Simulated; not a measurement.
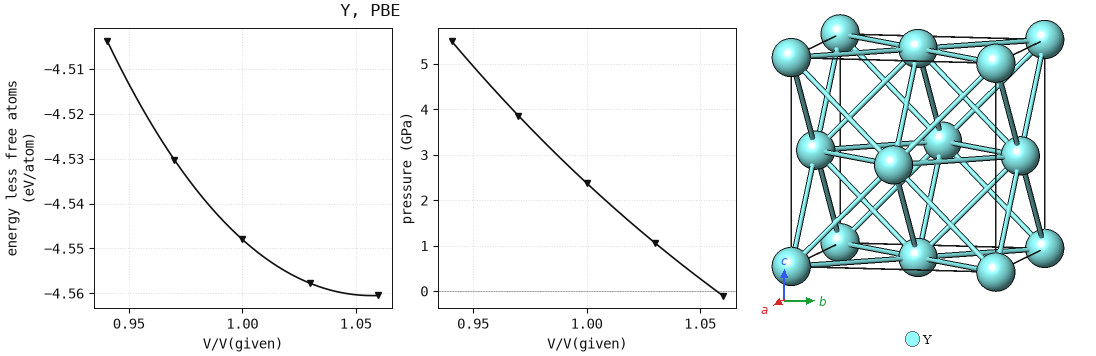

How it was computed, with an electronic-structure code: periodic Kohn-Sham DFT of a crystal at fixed atoms, scaled to the stated factor times the given cell; pressure positive in compression, energy less spherical unpolarised free atoms. Level: PBE.

method all-electron LAPW; relativity scalar; k mesh 14×14×14; occupations Fermi–Dirac; smearing width 0.03 eV; basis error target 1 (meV/atom); nucleus Gaussian.

Cell as given: a = 3.514 Å, b = 3.514 Å, c = 3.514 Å, α = 60.00°, β = 60.00°, γ = 60.00°; 1 atom.

Caption: Energy less free atoms and pressure against V/V(given) for Y, space group Fm-3m (No. 225). The conventional cell is drawn beside the plot.

V(given) is 30.69 Å³/atom.

The energy less free atoms falls from −4.5038 eV/atom at V/V(given) 0.941 to −4.5605 eV/atom at 1.060. The pressure falls from 5.503 GPa at V/V(given) 0.941 to −0.100 GPa at 1.060. The volume at zero pressure from a fit of the pressures is 32.5 Å³/atom. The bulk modulus from that fit is 38.7 GPa.

Time and hardware: 5 timed runs behind this took 5.4 to 8.4 s of wall time each (median 5.7 s), on one thread (processor not recorded). The program was a development build.
